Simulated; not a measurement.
Input

```
crystal:
  lattice:
    - [2.6861077653, -2.6861719524, -0.0195642582]
    - [2.6861077653, 2.6861719524, -0.0195642582]
    - [-2.6488176844, 0.0, 4.8695033964]
  atoms:
    - { symbol: Ti, position: [0.1251061462, 0.8748938538, 0.25] }
    - { symbol: Ti, position: [0.8748938538, 0.1251061462, 0.75] }
    - { symbol: O, position: [0.3313992509, 0.0816161485, 0.6629152268] }
    - { symbol: O, position: [0.6686007491, 0.9183838515, 0.3370847732] }
    - { symbol: O, position: [0.9183838515, 0.6686007491, 0.8370847732] }
    - { symbol: O, position: [0.0816161485, 0.3313992509, 0.1629152268] }
kpoints:
  mp_grid: { grid: [6, 6, 6] }
hamiltonian:
  xc: pbesol
scf:
  occupations: { method: fermi_dirac, width: 0.02 }
relax:
  f_tol: 0.005
  cell: {}
output:
  write_density: true
  write_potential: true
  elf: true
  volumetric_format: npy
```

Launched as:

```sh
dft run input.yaml --threads 4 --pin off --max-ram 6451MiB --backend cpu --events-out ev --progress --plain --runs-dir out
```

Below, planes, directions and counts refer to the conventional cell (a = 3.77 Å, b = 3.77 Å, c = 9.55 Å, α = 90.00°, β = 90.00°, γ = 90.00°).

The fields are those of the run's last geometry, not of the input's.

Space group I4₁/amd (the run itself found C2/c); a cell that goes back to a database of computed crystals (as listed there, or changed since), not necessarily the ambient phase; started from the database structure prototype, which need not be the ambient phase; computed without spin polarisation.

Theory: DFT, PBEsol, plane waves, PAW.

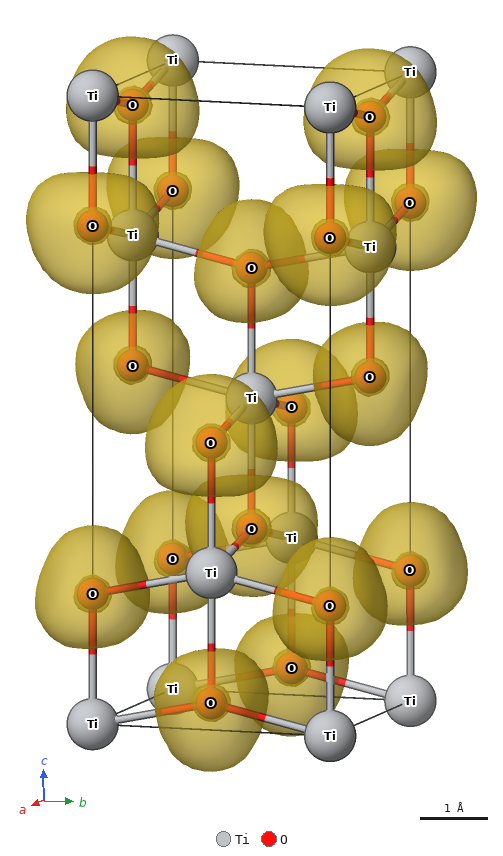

TiO2. Isosurface of the electron localisation function at 0.6 (yellow), seen slightly off an axis. Core shells and regions of very low density are left out. Sticks mark near contacts.

In a PAW calculation such maps are meaningful between the atoms, not at the nuclei.

Q: What do the ELF domains correspond to?

A: The ELF exceeds this value in eight regions wrapped around O (the valence shell of each), counted in one cell of 12 atoms. Regions shared between cells count once. Profiles from the grid: Ti–O (1.93 Å): the ELF peaks at about 0.85 in the valence shell of O, 0.6 Å from its nucleus, and is about 0.25 at the midpoint (no shared electron pair shows on this line). Ti–O (1.98 Å): the ELF peaks at about 0.85 in the valence shell of O, 0.6 Å from its nucleus, and is about 0.20 at the midpoint; no localised pair shows between them.

Q: Metal or insulator at this level of theory?

A: It is gapped, with a Kohn–Sham gap of 2.2 eV on the k-point mesh, an upper bound to the gap of this method.

Timing: the PBEsol relaxation behind this (6 atoms in its input) took 7.8 s of wall time on 4 threads of Intel Xeon 6975P-C (Granite Rapids), with a peak memory of 0.52 GiB. The host was shared, so the time is rough. The program was a development build.
